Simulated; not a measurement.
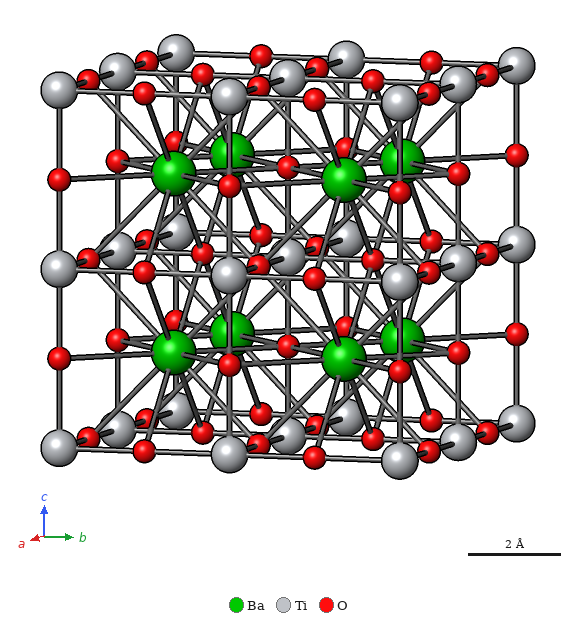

**Figure 1.** The structure (ball-and-stick view of the cell of the calculation, repeated 2 × 2 × 2, seen slightly off an axis). An atom can appear more than once, as a periodic image.

BaTiO₃: single-point calculation

BaTiO₃ (5 atoms in the cell), computed with DFT, PBE, plane waves, PAW, no spin polarisation.

The structure derives from an entry of the Crystallography Open Database. The geometry comes from this level: r2SCAN (a point of a series of volumes). It belongs to a series of runs on one base structure; here: volume -4%.

Output
```
Warning: basis.ecutwfc = 260 eV is below the records' recommended 420 eV, and the density's cutoff is lower with it unless basis.ecutrho_ratio is high enough to keep the records' density cutoff: compare with a run at a higher cutoff
scf.n_extra_bands = 5 over 20 filled bands (N_el = 40.0): the run solves 25 bands
Engine: dft, x86_64-unknown-linux-gnu
Pseudopotentials: kind: paw
Pseudopotential: Ba, paw, valence charge 10, recommended cutoff 420 eV (normal), Ba.paw
Pseudopotential: Ti, paw, valence charge 12, recommended cutoff 420 eV (normal), Ti.paw
Pseudopotential: O, paw, valence charge 6, recommended cutoff 420 eV (normal), O.paw
Functional definition: PBE
  parameter kappa = 0.804
  parameter beta = 0.06672455060314922
  exchange = pbe_x(kappa = kappa, mu = beta*pi^2/3)
  correlation = pbe_c(beta = beta)
Crystal: 5 atoms, lattice volume = 61.168 Å³
Basis set: ecut = 260 eV, 587 PW (Γ), exchange–correlation on 48×48×48 points (8 copies of the dense FFT grid, shifted against one another)
Bands: 25, of which v1, the nominal top of the filled ones, is band 20 counted from 1 (19 counted from 0)
Symmetry: 48 space group operations
Space group: Pm-3m (ITA 221), of the structure as read, at distance tolerance 3.9e-5 Å
k-points: 4 of 8
Non-local potential: Ba, projectors of the file, l = 0: 3, l = 1: 2, l = 2: 2, l = 3: 2
Non-local potential: Ti, projectors of the file, l = 0: 3, l = 1: 2, l = 2: 3, l = 3: 1
Non-local potential: O, projectors of the file, l = 0: 2, l = 1: 2, l = 2: 1
PAW form: soft (Blöchl's): semilocal exchange-correlation on the pseudo side does not see the compensation charge
PAW one-centre angular grid: Ba, 194 points (default); XC on 64 Gauss nodes
PAW one-centre angular grid: Ti, 590 points (default); XC on 64 Gauss nodes
PAW one-centre angular grid: O, 110 points (default); XC on 64 Gauss nodes
Initial density: superposition of atomic densities (neutral atoms: chi_scale 0, normalization atom), corrected by the library's trained network
Initial wavefunctions: pseudopotential atomic-orbital guess
Functional: x = pbe(κ = 0.804, μ = 0.2195149727645171), c = pbe(β = 0.06672455060314922)
SCF iter   1: F=—  HF=-10154.089597 eV  |F-HF|=—  |Δ(HF+E_count)|=         —  Δρ=3.85e-2  dr2=2.71e-1  ethr=1.77e-3  ⟨swp⟩=6.5  Hψ=491  notcnv=0
preconditioner: auto → Resta (q_TF=auto, 2.542 Å⁻¹)  ε∞=5.9  [insulator: Δε(μ)=1.753 eV  Ē_g=12.097 eV  σ=0.020 eV  W_gap=1.00  n_scr=18 (ndim 8)  ℏωp=26.9 eV  f_vac=0.000  D(μ)=0.00/eV (n_scr^D=0)  ε∞_Penn≈5.9]
SCF iter   2: F=—  HF=-10154.019280 eV  |F-HF|=—  |Δ(HF+E_count)|=   7.03e-2  Δρ=1.66e-2  dr2=5.71e-2  ethr=6.79e-4  ⟨swp⟩=2.0  Hψ=184  notcnv=0  defer=4
SCF iter   3: F=—  HF=-10154.022367 eV  |F-HF|=—  |Δ(HF+E_count)|=   3.09e-3  Δρ=4.30e-3  dr2=5.04e-3  ethr=1.43e-4  ⟨swp⟩=2.2  Hψ=188  notcnv=0  defer=4
SCF iter   4: F=—  HF=-10154.023102 eV  |F-HF|=—  |Δ(HF+E_count)|=   7.35e-4  Δρ=2.69e-4  dr2=3.28e-5  ethr=1.26e-5  ⟨swp⟩=2.2  Hψ=150  notcnv=0  defer=4
SCF iter   5: F=—  HF=-10154.020111 eV  |F-HF|=—  |Δ(HF+E_count)|=   2.99e-3  Δρ=6.45e-5  dr2=2.97e-6  ethr=8.21e-8  ⟨swp⟩=2.2  Hψ=165  notcnv=0  defer=4
SCF iter   6: F=—  HF=-10154.020112 eV  |F-HF|=—  |Δ(HF+E_count)|=   5.35e-7  Δρ=1.87e-5  dr2=1.54e-7  ethr=7.42e-9  ⟨swp⟩=2.0  Hψ=150  notcnv=0  defer=4
SCF iter   7: F=-10154.020112 eV  HF=-10154.020112 eV  |F-HF|=3.72e-9  |Δ(HF+E_count)|=   3.25e-8  Δρ=3.87e-6  dr2=5.21e-9  ethr=2.50e-10  ⟨swp⟩=8.0  Hψ=383  notcnv=0
SCF 1 converged in 7 iterations: F = -10154.020112 eV  dr2 = 5.21e-9
  greatest PAW one-centre occupation: 1.016 electrons in one spin orbital (limit 2), on the Ti atom at site 1 (counted from 0), in its partial waves of l = 1
```

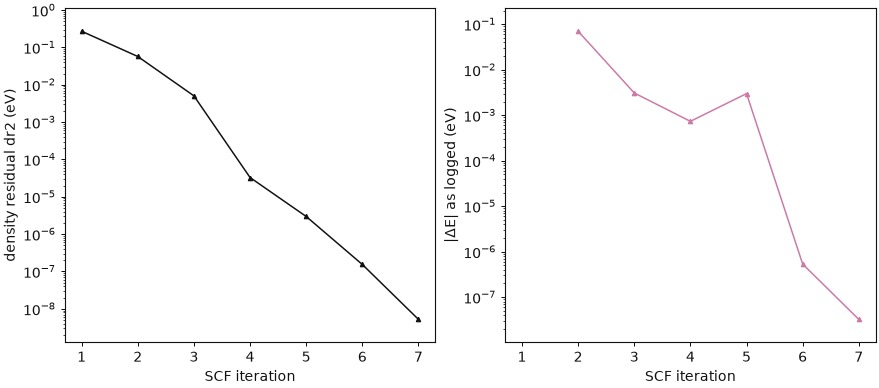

**Figure 2.** Convergence of the self-consistent field: density residual dr2 and size of the energy change against the SCF iteration. The residual falls at every step.

```
SCF converged after 7 iterations
Free energy (F): -10154.020112 eV
Harris-Foulkes:  -10154.020112 eV  (|F-HF|=3.72e-9)
Internal energy: -10154.020112 eV  (E = F + TS)
E sigma→0 (E₀):  -10154.020112 eV
Fermi energy:    11.856816 eV
--- Per-component energies (eV) ---
  E_band       = -115.929944
  E_kinetic    = 996.404219
  E_local      = -2028.268613  (includes V_loc(G=0)·N_el)
  E_nonlocal   = 186.637961
  E_hartree    = 795.662214
  E_xc         = -498.638672
  E_vxc        = -555.505780  (∫ρ·V_xc dr)
  E_paw        = -6740.323755  (= ΣΔE_a)
  E_vpaw       = -306.563300  (= ΣTr[D̂ρ^β])
  E_aug_tail   = 0.040923  (compensation charges beyond the density's cutoff)
  E_ewald      = -2865.534390
  E_smearing   = -0.000000  (= −TS)
  E_closure    = -0.000000  (closes the sum)
  Σ components = -10154.020112   (vs F -10154.020112, Δ=0.00e0)
--- Forces (eV/Å), atoms counted from 1 ---
  atom   1  Ba     0.00000000    -0.00000000     0.00000000
  atom   2  Ti    -0.00000000    -0.00000000     0.00000000
  atom   3  O     -0.00000000    -0.00000000    -0.00000000
  atom   4  O     -0.00000000    -0.00000000     0.00000000
  atom   5  O      0.00000000    -0.00000000    -0.00000000
  max |Σ_I F_I| component: 2.27e-24 eV/Å
--- Stress (GPa, compression-positive) ---
        9.686095      -0.000000       0.000000
        0.000000       9.686095       0.000000
        0.000000       0.000000       9.686095
  P = ⅓ Tr σ = 9.6861 GPa (96.861 kbar)
--- Band table (eV) ---
  k-point 0: bands = ["-46.0697", "-22.2024", "-22.2024", "-22.2024", "-13.4980", "-6.0825", "-5.4471", "-5.4471", "1.3003", "1.3003", "1.3003", "8.7922", "8.7922", "8.7922", "9.8804", "9.8804", "9.8804", "11.1007", "11.1007", "11.1007", "12.6117", "12.6117", "12.6117", "14.9349", "14.9349"]
  k-point 1: bands = ["-46.0686", "-22.2823", "-22.2012", "-22.2012", "-13.3368", "-6.4077", "-5.4052", "-5.0722", "1.4974", "1.4974", "1.7847", "6.8915", "8.2704", "8.2704", "9.0456", "9.1326", "9.1360", "9.1360", "10.3684", "10.3684", "12.7406", "14.5721", "14.5721", "14.9491", "17.1425"]
  k-point 2: bands = ["-46.0672", "-22.2678", "-22.2678", "-22.1744", "-13.2371", "-5.7855", "-5.3505", "-5.3505", "1.2569", "1.2569", "1.7646", "6.6410", "6.8944", "7.0382", "8.2511", "8.2511", "9.4123", "10.3069", "10.3069", "11.0249", "14.5955", "14.5955", "14.8891", "15.9318", "18.8973"]
  k-point 3: bands = ["-46.0702", "-22.2910", "-22.2910", "-22.2910", "-13.1589", "-5.1695", "-5.1695", "-5.1695", "0.4493", "0.4493", "0.4493", "6.4164", "6.9861", "6.9861", "8.6641", "8.6641", "8.6641", "11.0364", "11.0364", "11.0364", "15.1081", "15.1081", "15.1081", "18.0337", "18.0337"]
```

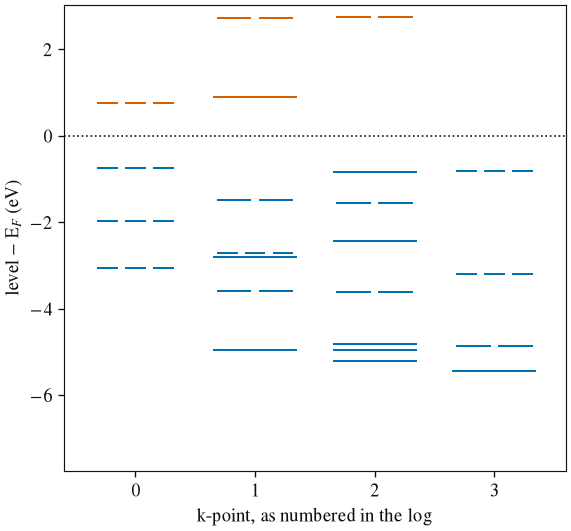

**Figure 3.** Kohn–Sham levels near the Fermi level (dotted) at the few k-points that the log prints; levels within 0.02 eV of each other stand side by side. Among these points the highest filled and lowest empty levels are 1.51 eV apart, which is the gap on the mesh.

The run was set up as follows.

The input
```yaml
crystal:
  lattice:
    - [3.9401150761, 0.0, 0.0]
    - [0.0, 3.9401150761, 0.0]
    - [0.0, 0.0, 3.9401150761]
  atoms:
    - { symbol: Ba, position: [0.5, 0.5, 0.5] }
    - { symbol: Ti, position: [0.0, 0.0, 0.0] }
    - { symbol: O, position: [0.5, 0.0, 0.0] }
    - { symbol: O, position: [0.0, 0.5, 0.0] }
    - { symbol: O, position: [0.0, 0.0, 0.5] }
kpoints:
  mp_grid: { grid: [2, 2, 2] }
hamiltonian:
  xc: pbe
scf:
  occupations: { method: fermi_dirac, width: 0.02 }
  n_extra_bands: 5
output:
  forces: true
  stress: true
  eigenvalues: true
basis:
  ecutwfc: 260
```

Launch command:
```bash
dft run input.yaml --threads 2 --pin off --max-ram 3686MiB --backend cpu --events-out ev --progress --plain --runs-dir out
```

Results in brief

| quantity | value |
| --- | --- |
| outcome | converged |
| space group (tolerance 0.01 Å) | Pm-3m (221) |
| electrons treated | 40 |
| free energy | −10154.0201 eV |
| Fermi energy | 11.857 eV |
| gap on the k-point mesh | 1.51 eV |
| pressure | 9.69 GPa |
| largest force (length of the vector) | under 0.001 eV/Å |
| hardware | 2 threads of AMD EPYC (Zen 3), 32 GiB of memory available, shared host |
| peak memory | 0.34 GiB |

Remarks

The program warns: the cutoff is below the recommended one. The mesh needn't hold the band edges, so the true gap of this method can differ. The k-point mesh may be coarse for a cell of this size, so the results may not be converged.

Time and hardware: the PBE single point behind this (5 atoms in its input) needed 0.37 s of wall time on 2 threads of AMD EPYC 7R43 (Zen 3). The machine was shared, and the program was a development build.
